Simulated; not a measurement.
Consider CoSn3.

Input file:

```
crystal:
  lattice:
    - [8.48624822, -3.11950966, 0.0]
    - [8.48624822, 3.11950966, 0.0]
    - [0.0, 0.0, 6.24619064]
  atoms:
    - { symbol: Co, position: [0.42016542, 0.42016542, 0.0] }
    - { symbol: Co, position: [0.92016542, 0.92016542, 0.5] }
    - { symbol: Co, position: [0.57983458, 0.57983458, 0.0] }
    - { symbol: Co, position: [0.07983458, 0.07983458, 0.5] }
    - { symbol: Sn, position: [0.83693444, 0.16306556, 0.16257766] }
    - { symbol: Sn, position: [0.33693444, 0.66306556, 0.33742234] }
    - { symbol: Sn, position: [0.66306556, 0.33693444, 0.66257766] }
    - { symbol: Sn, position: [0.16306556, 0.83693444, 0.83742234] }
    - { symbol: Sn, position: [0.02329107, 0.64685299, 0.1909067] }
    - { symbol: Sn, position: [0.52329107, 0.14685299, 0.3090933] }
    - { symbol: Sn, position: [0.14685299, 0.52329107, 0.6909067] }
    - { symbol: Sn, position: [0.64685299, 0.02329107, 0.8090933] }
    - { symbol: Sn, position: [0.35314701, 0.97670893, 0.1909067] }
    - { symbol: Sn, position: [0.85314701, 0.47670893, 0.3090933] }
    - { symbol: Sn, position: [0.47670893, 0.85314701, 0.6909067] }
    - { symbol: Sn, position: [0.97670893, 0.35314701, 0.8090933] }
basis:
  ecutwfc: 420
kpoints:
  mp_grid: { grid: [6, 6, 6] }
hamiltonian:
  xc: pbe
scf:
  occupations: { method: gaussian, width: 0.1 }
output:
  forces: true
  stress: true
  eigenvalues: true
  write_density: true
  write_potential: true
  elf: true
  volumetric_format: npy
relax:
  adjacent_minimum: "off"
  f_tol: 0.005
  max_steps: 80
  cell: { stress_tol: 0.05 }
```

Run with:

```sh
dft run input.yaml --threads 4 --pin off --max-ram 10240MiB --backend cpu --events-out ev --progress --plain --runs-dir out
```

Below, planes, directions and counts refer to the conventional cell (a = 17.08 Å, b = 6.30 Å, c = 6.32 Å, α = 90.00°, β = 90.00°, γ = 90.00°).

The fields are those of the relaxed geometry.

Space group Cmce; a structure from a database of computed crystals, not necessarily the ambient phase; computed without spin polarisation.

Theory: DFT PBE, scalar-relativistic, plane waves, PAW.

> What will maps of the valence pseudo-density and electron localisation function show?

Co–Co (2.71 Å): ρ at the midpoint is about 0.27 e/Å³; the ELF is about 0.30 at the midpoint.
Sn–Sn (2.91 Å): ρ at the midpoint is about 0.32 e/Å³; the ELF peaks at about 0.65 between the atoms.
Sn–Sn (3.13 Å): the density is about 0.2 e/Å³ at the midpoint; the ELF is about 0.35 at the midpoint; no shared electron pair shows on this line.

> Does the calculation make it a metal, or give it a gap?

It has no gap at the Fermi level at this level of theory.

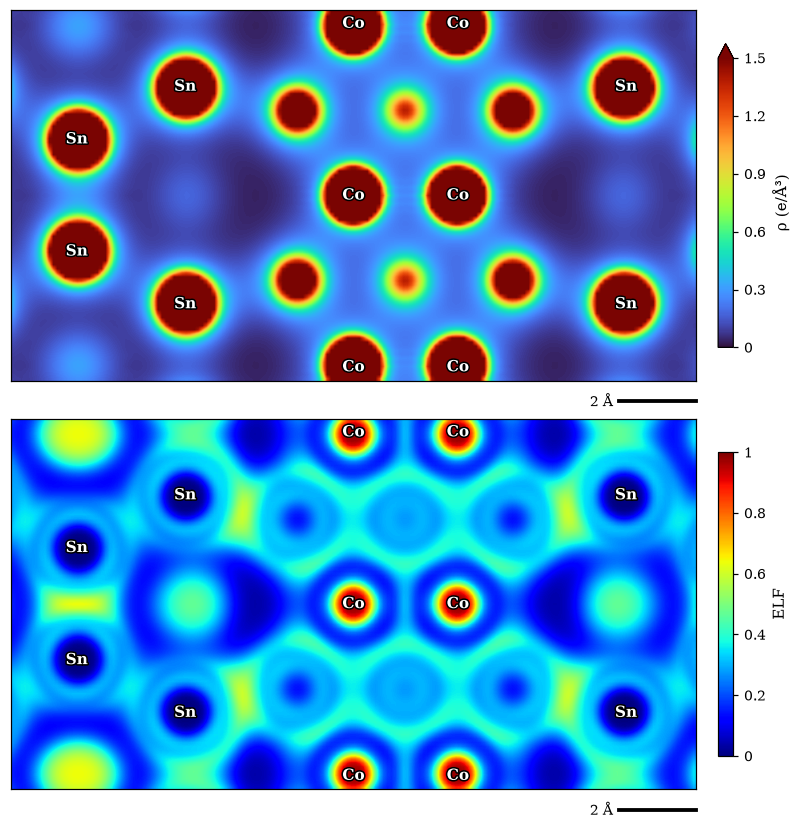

Computed valence pseudo-density and electron localisation function on the (011̄) plane of the conventional cell, in this order. Atoms just off the plane (Sn, 0.6 Å away) can leave unmarked features too.

In a PAW calculation such maps are meaningful between the atoms, not at the nuclei.

Time and hardware: a run of the PBE cell relaxation behind this (16 atoms in its input) needed 5.5 min of wall time on 4 threads of Intel Xeon at 2.7 GHz, with a peak memory of 2.5 GiB. The host was shared with other jobs. The program was a development build.
